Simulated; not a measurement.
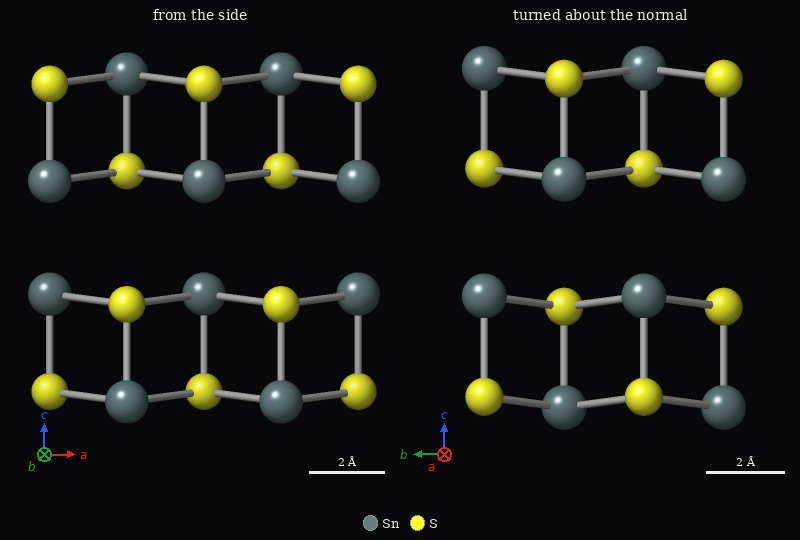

A ball-and-stick picture of a periodic slab, seen from the side and turned about the normal. The surface normal points up in side views; the vacuum is left out. 2×2 cells are drawn in the plane, with atoms at the edges repeated.

The cell holds 4 Sn, 4 S. The slab was cut from bulk SnS (Cmcm).

Q: Which species face the vacuum on either side?

A: The top face ends in S and Sn, the bottom face in S and Sn. The two faces are alike.

Q: What is the slab's thickness, atom centre to atom centre?

A: About 9 Å from the lowest to the highest atom.

Q: State the number of planes and their content from above.

A: Four planes: SnS / SnS / SnS / SnS.

Q: Which crystal face is exposed?

A: (0 1 0).

Computed with DFT PBE, scalar-relativistic, plane waves, PAW. Settings: a 420 eV plane-wave basis, a 7×7×1 k-point grid, Gaussian smearing of 0.05 eV, no spin polarisation.

Q: Where are the valence and conduction edges, measured from the vacuum above the top face?

A: The valence edge lies 4.34 eV below it (ionisation potential) and the conduction edge 3.33 eV (electron affinity). These are Kohn-Sham band edges, only estimates of the true removal and addition energies, and on cut faces they can belong to dangling-bond states in place of the bulk bands.

Starting structure: a structure based on an entry of the Crystallography Open Database, from which, or from its relaxed cell, a slab was cut. The atoms were relaxed in a fixed cell with DFT PBE, scalar-relativistic, plane waves, PAW, but for four held in place.

Time and hardware: a run of the PBE relaxation behind this (8 atoms in its input) took 25 s (wall time) on 2 threads of Intel Xeon 6975P-C (Granite Rapids), with a peak memory of 0.78 GiB. Launch command: `dft run input.yaml --threads 2 --pin off --max-ram 5120MiB --backend cpu --events-out ev --progress --plain --runs-dir out`. The host was shared with other jobs. The program was a development build.
